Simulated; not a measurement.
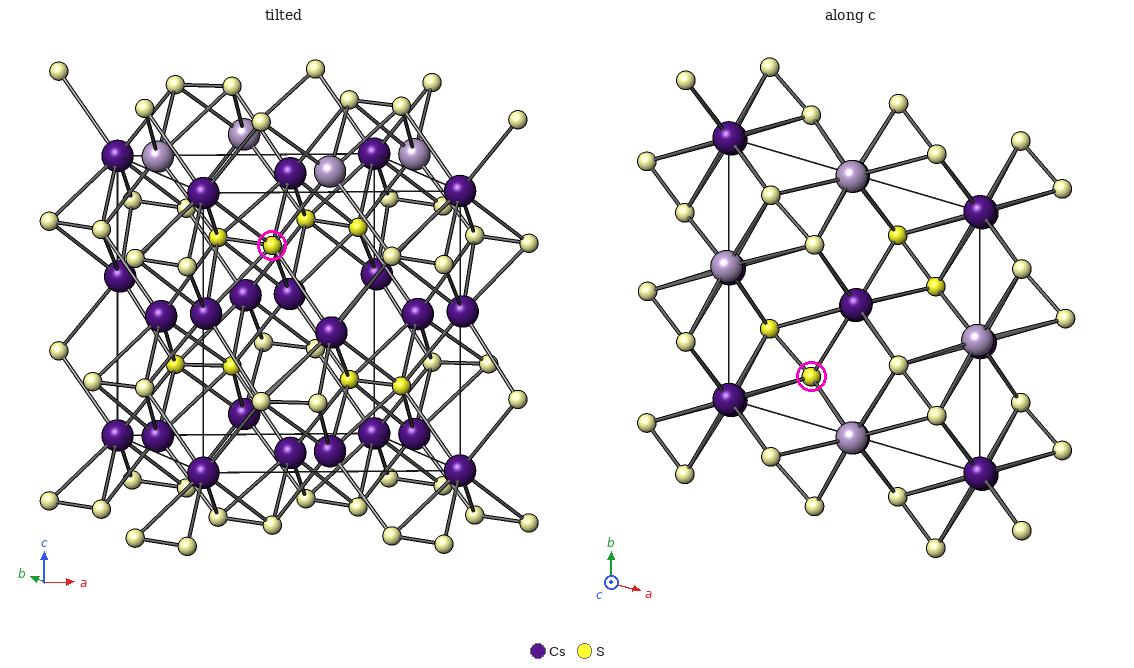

The figure gives a ball-and-stick picture of the atoms, viewed slightly off an axis and along the c axis. The edges of the unit cell are marked. Atoms outside the box are added where they are bonded to one inside, in fainter colours.

Connected in the drawing: Cs–S up to 4.29 Å, S–S up to 2.44 Å (cut-off distances).

The composition is CsS.

What surrounds each Cs atom?

Answer. Six S.

Give the element and the coordination of the marked atom.

Answer. It is a sulfur atom, bonded to six Cs and one S.

Is the bonded network molecular, chain-like, layered or three-dimensional?

Answer. With all bonds counted the structure is a three-dimensional framework. Leaving out the bonds to Cs, what remains is separate S2 groups.

It goes back to a structure as deposited in the Crystallography Open Database. The cell is a frame of a molecular-dynamics run on it. It was run through an electronic-structure code as a DFT input.

At this level of theory the cell isn't at rest (forces up to 1.0 eV/Å), so its distances can differ from those at equilibrium, the more so the softer the solid.
